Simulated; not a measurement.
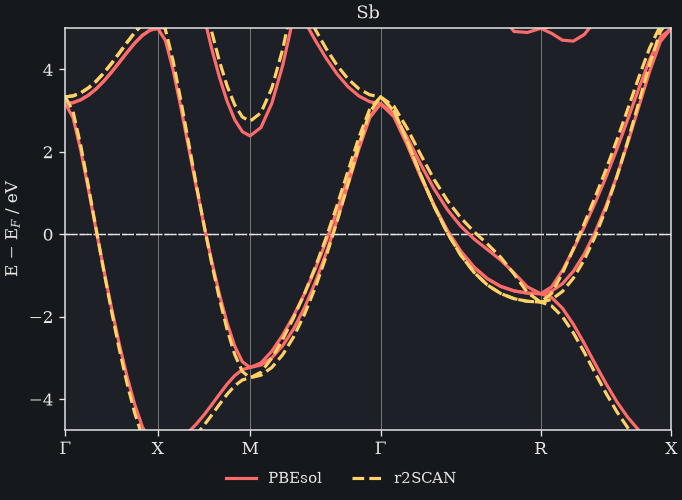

Band structures of simple cubic Sb, space group Pm-3m (No. 221), 1 atom in the cell (cubic a = 3.160 Å), by two methods on the same cell. Each is counted from its own Fermi level.

Q: What changes from one method to the other?

A: Both give a metal. Levels within 1 eV of the Fermi level in either run differ by 0.09 eV on average and by 0.22 eV at most (between Γ and R). Filled levels 1 to 5 eV under it lie 0.18 eV higher on average in PBEsol than in r2SCAN.

Settings. PBEsol: all-electron LAPW, inner shells corrected to Dirac's equation, no spin polarisation, no spin-orbit coupling, 8×8×8 k mesh, Fermi-Dirac smearing of 0.05 eV. r2SCAN: all-electron LAPW, no spin polarisation, no spin-orbit coupling, 8×8×8 k mesh, Fermi-Dirac smearing of 0.05 eV.

The cell is at −3 GPa in r2SCAN and −5 GPa in PBEsol. Spin-orbit coupling is left out, which matters for Sb. This isn't the form of Sb at room conditions, which is rhombohedral.

Wall time of the runs: PBEsol band structure, 4.8 s on one thread of Arm Neoverse V1; r2SCAN band structure, 6.5 s on one thread of Intel Xeon Platinum 8375C (Ice Lake). The times give a sense of scale, and aren't a controlled comparison. The hosts were shared with other jobs. The program was a development build.
